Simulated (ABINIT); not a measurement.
# Optical-spectrum calculation of TiB$_{2}$ (part 1 of 2)

- system: TiB$_{2}$ (3 atoms in the cell)
- method: Kohn-Sham DFT of a periodic cell, PBEsol, PseudoDojo NC SR PBEsol v0.4.1 standard, no spin polarisation (ABINIT 10.8.3)

The structure derives from an entry of the Crystallography Open Database.

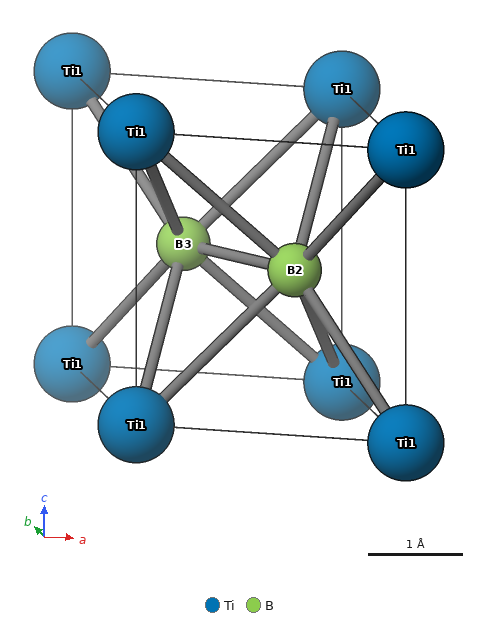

*The structure (ball-and-stick view of the cell of the calculation, seen slightly off an axis; atoms are numbered from 1 in the order of the input). An atom can appear more than once, as a periodic image.*

Near neighbours in the periodic cell (some may lie outside the picture): Ti has 12 B at 2.38 Å; B has 3 B at 1.75 Å and 6 Ti at 2.38 Å.

Key numbers:

- outcome: converged
- space group (tolerance 0.01 Å): P6/mmm (191)
- electrons treated: 18
- free energy: −1776.8599 eV
- Fermi energy: 11.820 eV
- pressure: −4.93 GPa
- largest force (length of the vector): under 0.001 eV/Å
- hardware: 1 thread of Intel Xeon (Sapphire Rapids), 32 GiB of memory available, shared host

Points of doubt noted for this run: no intraband term.

Input file:
```
ndtset 3

pp_dirpath "./"
pseudos "Ti.upf, B.upf"

acell 3*1.0 Angstrom
rprim
     3.0292000000     0.0000000000     0.0000000000
    -1.5146000000     2.6233641531     0.0000000000
     0.0000000000     0.0000000000     3.2284000000
ntypat 2
znucl 22 5
natom 3
typat 1 2 2
xred
            0.0            0.0            0.0
            2/3            1/3            1/2
            1/3            2/3            1/2

ecut 38.0

ngkpt 12 12 8
nshiftk 1
shiftk 0.0 0.0 0.5
istwfk *1

ixc -116133

occopt 3
tsmear 0.00183747

nstep 80

iomode 3
prteig 0
prtebands 0

nband1 13
tolvrs1 1.0e-12
prtden1 1
prtwf1 0
kptopt1 1

iscf2 -3
getden2 1
nband2 19
nbdbuf2 4
tolwfr2 1.0e-12
nstep2 120
prtden2 0
kptopt2 1

optdriver3 8
wfk_task3 "wfk_optics_fullbz"
getwfk3 2
nband3 15
kptopt3 1
prtevk3 1
inclvkb3 2
```

File optic.abi:
```
&FILES
 ddkfile_1 = 'runo_DS3_1_EVK.nc',
 ddkfile_2 = 'runo_DS3_2_EVK.nc',
 ddkfile_3 = 'runo_DS3_3_EVK.nc',
 wfkfile = 'runo_DS3_WFK.nc'
/
&PARAMETERS
 broadening = 0.007350,
 domega = 0.002,
 maxomega = 0.8,
 scissor = 0.000000,
 tolerance = 0.002
/
&COMPUTATIONS
 num_lin_comp = 2,
 lin_comp = 11,33,
 num_nonlin_comp = 0
/
```

Launched with:
```bash
abinit run.abi > log 2>&1
optic optic.abi > optic.log 2>&1
```

The program's output:
```
.Version 10.8.3 of ABINIT
 DATASET    1 : space group P6/m m m (#191); Bravais hP (primitive hexag.)
================================================================================
 Values of the parameters that define the memory need for DATASET  1.
     intxc =       0    ionmov =       0      iscf =       7    lmnmax =       6
     lnmax =       6     mgfft =      36  mpssoang =       3    mqgrid =    3001
     natom =       3  nloc_mem =       1    nspden =       1   nspinor =       1
    nsppol =       1      nsym =      24    n1xccc =    2501    ntypat =       2
    occopt =       3   xclevel =       2
       mpw =        1965          nfft =       36864          nkpt =          76
================================================================================
================================================================================

 DATASET    2 : space group P6/m m m (#191); Bravais hP (primitive hexag.)
================================================================================
 Values of the parameters that define the memory need for DATASET  2.
     intxc =       0    ionmov =       0      iscf =      -3    lmnmax =       6
     lnmax =       6     mgfft =      36  mpssoang =       3    mqgrid =    3001
     natom =       3  nloc_mem =       1    nspden =       1   nspinor =       1
    nsppol =       1      nsym =      24    n1xccc =    2501    ntypat =       2
    occopt =       3   xclevel =       2
       mpw =        1965          nfft =       36864          nkpt =          76
================================================================================
================================================================================

 DATASET    3 : space group P6/m m m (#191); Bravais hP (primitive hexag.)
================================================================================
 Values of the parameters that define the memory need for DATASET  3.
     intxc =       0    ionmov =       0      iscf =       7    lmnmax =       6
     lnmax =       6     mgfft =      36  mpssoang =       3    mqgrid =    3001
     natom =       3  nloc_mem =       1    nspden =       1   nspinor =       1
    nsppol =       1      nsym =      24    n1xccc =    2501    ntypat =       2
    occopt =       3   xclevel =       2
       mpw =        1965          nfft =       36864          nkpt =          76
================================================================================
================================================================================

--------------------------------------------------------------------------------
------------- Echo of variables that govern the present computation ------------
--------------------------------------------------------------------------------
 -outvars: echo values of preprocessed input variables --------
            acell      1.8897261259E+00  1.8897261259E+00  1.8897261259E+00 Bohr
              amu      4.78800000E+01  1.08110000E+01
             ecut      3.80000000E+01 Hartree
           getden1          0
           getden2          1
           getden3          0
           getwfk1          0
           getwfk2          0
           getwfk3          2
             iscf1          7
             iscf2         -3
             iscf3          7
              ixc     -116133
           jdtset        1    2    3
                       outvar_i_n : Printing only first  50 k-points.
         kptrlatt       12    0    0      0   12    0      0    0    8
          kptrlen      4.88063346E+01
            natom           3
            nband1         13
            nband2         19
            nband3         15
           nbdbuf1          0
           nbdbuf2          4
           nbdbuf3          0
           ndtset           3
            ngfft          32      32      36
             nkpt          76
            nstep1         80
            nstep2        120
            nstep3         80
             nsym          24
           ntypat           2
                       prtocc : prtvol=0, do not print more k-points.
                       prtocc : prtvol=0, do not print more k-points.
                       prtocc : prtvol=0, do not print more k-points.
           occopt           3
        optdriver1          0
        optdriver2          0
        optdriver3          8
           prtden1          1
           prtden2          0
           prtden3          1
        prtebands           0
           prteig           0
           prtevk1          0
           prtevk2          0
           prtevk3          1
            prtwf1          0
            prtwf2          1
            prtwf3          1
            rprim      3.0292000000E+00  0.0000000000E+00  0.0000000000E+00
                      -1.5146000000E+00  2.6233641531E+00  0.0000000000E+00
                       0.0000000000E+00  0.0000000000E+00  3.2284000000E+00
           shiftk      0.00000000E+00  0.00000000E+00  5.00000000E-01
          spgroup         191
           tolvrs1     1.00000000E-12
           tolvrs2     0.00000000E+00
           tolvrs3     0.00000000E+00
           tolwfr1     0.00000000E+00
           tolwfr2     1.00000000E-12
           tolwfr3     0.00000000E+00
           tsmear      1.83747000E-03 Hartree
            typat      1  2  2
         wfk_task1          0
         wfk_task2          0
         wfk_task3          7
                       outvars : Printing only first  50 k-points.
           xangst      0.0000000000E+00  0.0000000000E+00  0.0000000000E+00
                       1.5146000000E+00  8.7445471770E-01  1.6142000000E+00
                      -5.6051459770E-17  1.7489094354E+00  1.6142000000E+00
            xcart      0.0000000000E+00  0.0000000000E+00  0.0000000000E+00
                       2.8621791903E+00  1.6524799260E+00  3.0503959124E+00
                      -1.0592190792E-16  3.3049598519E+00  3.0503959124E+00
             xred      0.0000000000E+00  0.0000000000E+00  0.0000000000E+00
                       6.6666666667E-01  3.3333333333E-01  5.0000000000E-01
                       3.3333333333E-01  6.6666666667E-01  5.0000000000E-01
            znucl       22.00000    5.00000

================================================================================

 chkinp: Checking input parameters for consistency, jdtset=   1.

 chkinp: Checking input parameters for consistency, jdtset=   2.

 chkinp: Checking input parameters for consistency, jdtset=   3.

================================================================================
== DATASET  1 ==================================================================

--- !DatasetInfo
iteration_state: {dtset: 1, }
dimensions: {natom: 3, nkpt: 76, mband: 13, nsppol: 1, nspinor: 1, nspden: 1, mpw: 1965, }
cutoff_energies: {ecut:  38.0, pawecutdg:  -1.0, }
electrons: {nelect:   1.80000000E+01, charge:   0.00000000E+00, occopt:   3.00000000E+00, tsmear:   1.83747000E-03, }
meta: {optdriver: 0, ionmov: 0, optcell: 0, iscf: 7, paral_kgb: 0, }
...

 Real(R)+Recip(G) space primitive vectors, cartesian coordinates (Bohr,Bohr^-1):
 R(1)=  5.7243584  0.0000000  0.0000000  G(1)=  0.1746921  0.1008585  0.0000000
 R(2)= -2.8621792  4.9574398  0.0000000  G(2)=  0.0000000  0.2017170  0.0000000
 R(3)=  0.0000000  0.0000000  6.1007918  G(3)=  0.0000000  0.0000000  0.1639131
 Unit cell volume ucvol=  1.7312926E+02 bohr^3
 Angles (23,13,12)=  9.00000000E+01  9.00000000E+01  1.20000000E+02 degrees

 getcut: wavevector=  0.0000  0.0000  0.0000  ngfft=  32  32  36
         ecut(hartree)=     38.000   => boxcut(ratio)=   2.01450

--- Pseudopotential description ------------------------------------------------
- pspini: atom type   1  psp file is ./Ti.upf
  22.00000  12.00000  180301                  znucl, zion, pspdat
12 -116133 2 -1 1586                          pspcod,pspxc,lmax,lloc,mmax
     nproj     2     2     2

- pspini: atom type   2  psp file is ./B.upf
   5.00000   3.00000  180301                  znucl, zion, pspdat
12 -116133 1 -1 1534                          pspcod,pspxc,lmax,lloc,mmax
     nproj     2     2     0

   3.81101256E+02                                ecore*ucvol(ha*bohr**3)
--------------------------------------------------------------------------------

================================================================================

--- !BeginCycle
iteration_state: {dtset: 1, }
solver: {iscf: 7, nstep: 80, nline: 4, wfoptalg: 0, }
tolerances: {tolvrs: 1.00E-12, }
...

     iter   Etot(hartree)      deltaE(h)  residm     vres2
 ETOT  1  -65.037469202414    -6.504E+01 1.564E-01 1.040E+03
 ETOT  2  -64.467660855548     5.698E-01 2.640E-01 3.443E+03
 ETOT  3  -65.292285863244    -8.246E-01 5.783E-02 2.081E+01
 ETOT  4  -65.297317833540    -5.032E-03 1.933E-02 4.493E+00
 ETOT  5  -65.298178650461    -8.608E-04 6.596E-03 9.529E-01
 ETOT  6  -65.298388735392    -2.101E-04 3.816E-03 2.303E-02
 ETOT  7  -65.298395162183    -6.427E-06 5.101E-03 7.204E-05
 ETOT  8  -65.298395195328    -3.315E-08 1.892E-03 4.155E-05
 ETOT  9  -65.298395203241    -7.913E-09 1.637E-03 5.133E-06
 ETOT 10  -65.298395204477    -1.236E-09 1.334E-03 1.787E-08
 ETOT 11  -65.298395204484    -7.745E-12 1.439E-03 4.116E-10
 ETOT 12  -65.298395204483     1.407E-12 1.597E-03 2.042E-10
 ETOT 13  -65.298395204484    -1.066E-12 1.628E-03 6.985E-13

 At SCF step   13       vres2   =  6.99E-13 < tolvrs=  1.00E-12 =>converged.

 Cartesian components of stress tensor (hartree/bohr^3)
  sigma(1 1)=  1.29074343E-04  sigma(3 2)=  0.00000000E+00
  sigma(2 2)=  1.29074344E-04  sigma(3 1)=  0.00000000E+00
  sigma(3 3)=  2.44863271E-04  sigma(2 1)=  0.00000000E+00
```
